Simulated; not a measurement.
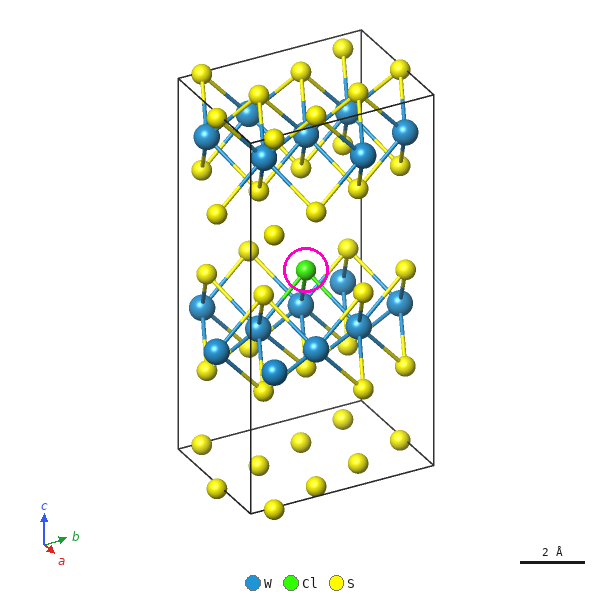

We look at a ball-and-stick model of the crystal slightly off an axis. One supercell is framed, with atoms on its boundary repeated. The host is WS₂, in a cell of 42 sites, and the cell carries a charge of +1. A ring marks the defect's site.

### How does this supercell depart from the perfect host?

Chlorine on a sulfur site (a substitutional impurity). It is bonded to three W in a trigonal pyramidal arrangement at about 2.5 Å. Some metal-metal contacts may not be counted.

The atoms were relaxed in the host's cell with DFT PBE+D3(BJ), scalar-relativistic, plane waves, PAW.

Timing: a run of the PBE+D3(BJ) relaxation behind this (42 atoms in its input) took 2.4 min (wall time) on 4 threads of Arm Neoverse V1, with a peak memory of 3.1 GiB. The machine was shared, and the program was a development build.
